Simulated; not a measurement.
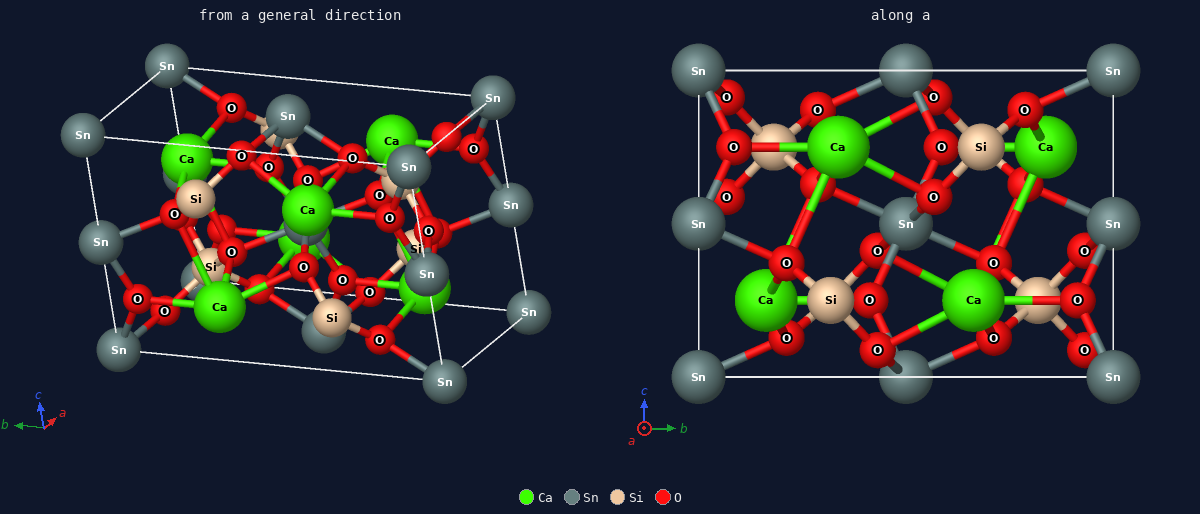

The image is a ball-and-stick drawing of a crystal, viewed from a general direction and along the a axis. The edges of the conventional unit cell are marked.

The cell is given by a = 6.71 Å, b = 8.94 Å, c = 7.20 Å, α = 90.00°, β = 113.39°, γ = 90.00°.

The composition is CaSiSnO5.

Question: To which lattice type does it belong?

Answer: Base-centred monoclinic.

Question: To which atoms is each Sn bonded?

Answer: Six O in a distorted octahedral arrangement at about 2.0 to 2.1 Å.

Question: Describe the connectivity.

Answer: The bonds build a three-dimensional framework.

About the cell: it is a measured structure from the Crystallography Open Database, scaled to 101.4 % of the listed volume, and it is unrelaxed. It was run through an electronic-structure code as a DFT input.

Time and hardware: the run behind this (16 atoms in its input) took 3.1 min of wall time on one thread (processor not recorded). The program was a development build.
